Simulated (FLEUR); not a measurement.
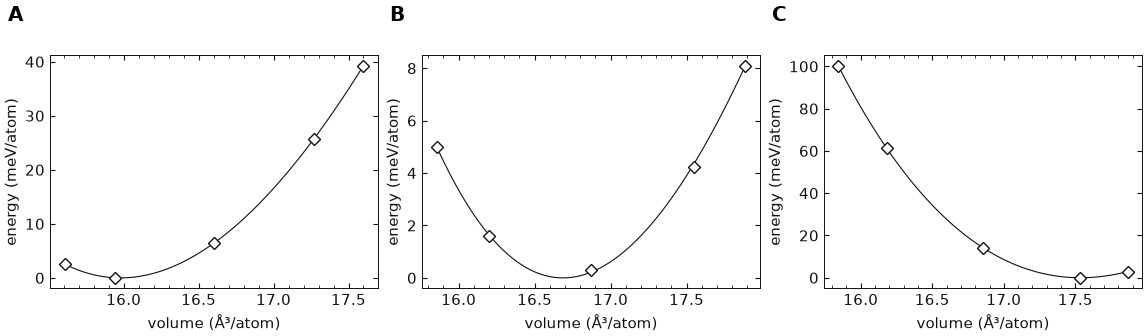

Each panel shows the energy against volume for one of these solids: Al, Fm-3m (No. 225); Au, Fm-3m (No. 225); LiCl, Fm-3m (No. 225).

Computed with FLEUR MaX-R8.1 (later development tree): all-electron LAPW DFT, no spin polarisation; energies at scaled volumes of the given cell, shape and fractions fixed, counted from the fit's minimum, third-order Birch-Murnaghan fit. Level: r2SCAN.

**Which panel belongs to which solid?**

A is Al (energy from 0.03 meV/atom to 39.23 meV/atom, V0 15.98 Å³/atom, B0 90.5 GPa); B is LiCl (energy from 0.30 meV/atom to 8.09 meV/atom, V0 16.69 Å³/atom, B0 34.8 GPa); C is Au (energy from 0 meV/atom to 100 meV/atom, V0 17.54 Å³/atom, B0 157 GPa).

For Au, limits of the calculation: spin-orbit coupling left out, heavy elements.
